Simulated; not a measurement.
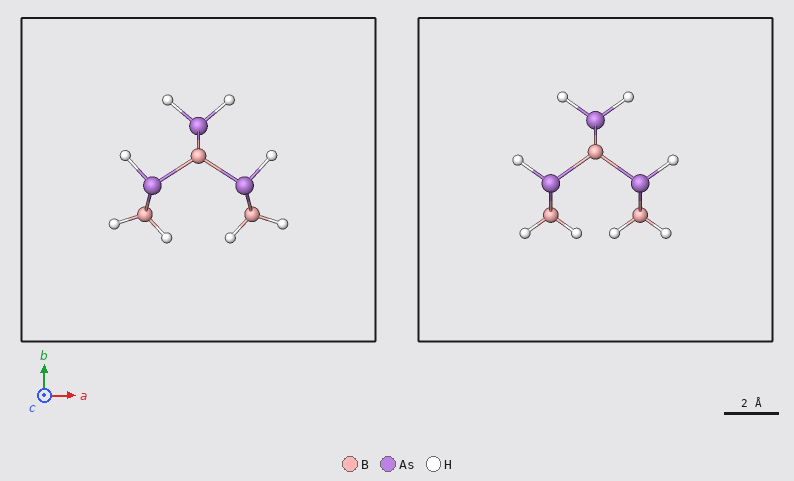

Two geometries of a wire of composition B3As3H8, drawn at one scale. One is the start of a relaxation, the other its converged end. A ball-and-stick model of the 2 repeat of the cell, with the vacuum cut short, seen along the c axis.

Level of theory: DFT PBEsol, scalar-relativistic, plane waves, PAW. Settings: plane-wave cutoff 420 eV; k-point mesh 1 × 1 × 10; occupations gaussian; smearing width 0.05 eV; no spin polarisation; cell relaxed at fixed a, b, alpha, beta, gamma; force threshold 0.02 eV/Å; at most 45 steps.

Q: Which of the two is the end point?

A: The left one is the relaxed one. Case: wire along [1 1 0], 6 atoms a period, capped with H. The largest moves relative to the structure's centre, 0.63 Å, are those of H atoms. Largest moves by element: H 0.63 Å, B 0.34 Å, As 0.22 Å. Along the periodic axis the drawn cell goes c 6.743 → 6.807 Å (+1.0 %). Near-neighbour distances that change, for instance: As–B 2.065 → 2.038 Å, B–H 1.190 → 1.209 Å, As–H 1.520 → 1.529 Å. Among the angles between lasting bonds that change: B–As–H 109.5° → 99.4°, H–As–H 109.5° → 99.5°, H–B–H 109.5° → 115.5°. After 6 accepted moves (7 points after the start) the energy has fallen by 0.669 eV per cell of the calculation. Largest force component: 1.2 eV/Å at the start, 0.005 eV/Å at the end. At 1 point the geometry stayed and the basis and grid were re-selected for the new cell (energy shift of 1.6 meV per cell of the calculation at most each time).

A run of the PBEsol cell relaxation behind this (14 atoms in its input) needed 2 min of wall time on 4 threads of AMD EPYC 7571, with a peak memory of 1.2 GiB. The command was `dft run input.yaml --threads 4 --pin off --max-ram 11264MiB --backend cpu --events-out ev --progress --plain --runs-dir out`. The host was shared, so the time is rough. The program was a development build.
